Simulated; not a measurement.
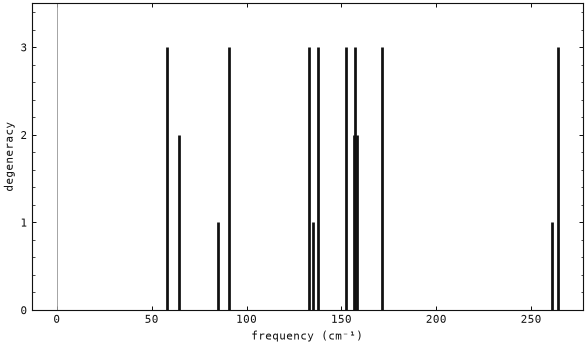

Figure. Zone-centre optical phonon frequencies (the three acoustic modes are left out) for ZnSe₂, space group Pa-3 (No. 205).

No frequency is imaginary, so the structure is stable to these displacements (zone-boundary modes weren't tested here). The highest mode lies at 263.9 cm⁻¹ (without the field of polar modes). The optical modes lie at 58.1 (×3), 64.5 (×2), 85.1, 90.5 (×3), 132.9 (×3), 135.1, 137.6 (×3), 152.2 (×3), 156.5 (×2), 157.1 (×3), 158.3 (×2), 171.6 (×3), 261.0, 263.9 (×3) cm⁻¹.

Method: harmonic phonon frequencies at the zone centre with atoms at rest in the given cell, without the long-range term of polar modes, the three translations left out, imaginary frequencies are negative; plane waves with PAW datasets, Γ-centred k mesh. Level: LDA, no spin polarisation.

- wave cutoff: 420 eV
- k mesh: 6×6×6
- occupations: fixed
- pressure: 0 GPa
- phonon method: linear response

Structure:
```
CELL_PARAMETERS angstrom
6.17263 0.00000 0.00000
0.00000 6.17263 0.00000
0.00000 0.00000 6.17263
ATOMIC_POSITIONS crystal
Zn 0.50000 0.50000 0.00000
Zn 0.50000 0.00000 0.50000
Zn 0.00000 0.50000 0.50000
Zn 0.00000 0.00000 0.00000
Se 0.11063 0.88937 0.38937
Se 0.88937 0.38937 0.11063
Se 0.38937 0.11063 0.88937
Se 0.61063 0.61063 0.61063
Se 0.88937 0.11063 0.61063
Se 0.11063 0.61063 0.88937
Se 0.61063 0.88937 0.11063
Se 0.38937 0.38937 0.38937
```

Limits of the calculation: a crossing between the sampled k points may be missed; response not fully shown to be converged on the k mesh.

Cost: the LDA phonon run behind this needed 30 min of wall time on 4 threads of AMD EPYC (Zen 3), with a peak memory of 9 GiB. Launch command: `dft run input.yaml --threads 4 --pin off --max-ram 12288MiB --backend cpu --events-out ev --progress --plain --runs-dir out`. The host was shared, and the program was a development build.
